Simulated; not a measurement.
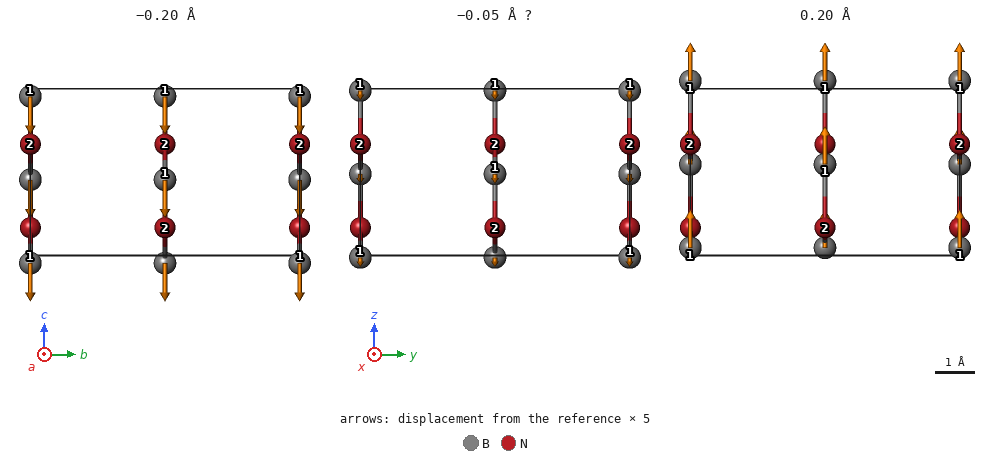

Energy scan for a crystal of BN (Fmm2), in which the whole B sublattice is shifted rigidly, along Cartesian [0 0 1], all else fixed. A ball-and-stick model of the conventional cell (4 times the calculation's cell), repeated 1 × 1 × 1 with one cell outlined, seen along the a axis. Orange arrows: displacements from the reference. Lengths and directions refer to the drawn axes.

The calculation used DFT LDA, scalar-relativistic, plane waves, PAW. Set-up: plane-wave cutoff 420 eV; k-point mesh 12 × 12 × 12; occupations gaussian; smearing width 0.05 eV; no spin polarisation. Energies (free energies at the smearing named) are counted from the cell as listed in its source, which wasn't relaxed.

| displacement (Å) | E − E(ref) (meV/cell) |
| --- | --- |
| −0.200 | 1028 |
| −0.150 | 546 |
| −0.100 | 230 |
| −0.050 | ? |
| 0.000 | 0 |
| 0.050 | 48 |
| 0.100 | 184 |
| 0.150 | 392 |
| 0.175 | 517 |
| 0.200 | 654 |

Question: Estimate the missing energy from the other rows, and compare with the calculation.

Answer: A straight line between the two neighbours gives 115 meV/cell. A cubic through the four nearest rows (−0.150, −0.100, 0.000, 0.050) gives, with Lagrange weights, (−0.1667)(546) + (0.6667)(230) + (0.6667)(0) + (−0.1667)(48) = 54 meV/cell. The calculation gives 55 meV/cell, so the cubic is 1 meV/cell too low and the straight line 60 meV/cell too high, as the curve bends upwards here.

The whole profile:

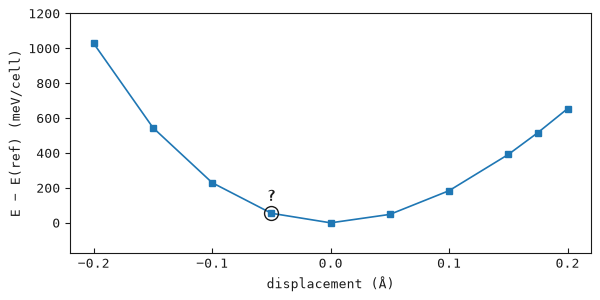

Cost: 10 of the runs behind this (LDA single point; inputs of 2 atoms) took 4.1 to 6.7 s of wall time each (median 4.6 s), on one thread (processor not recorded). The program was a development build.
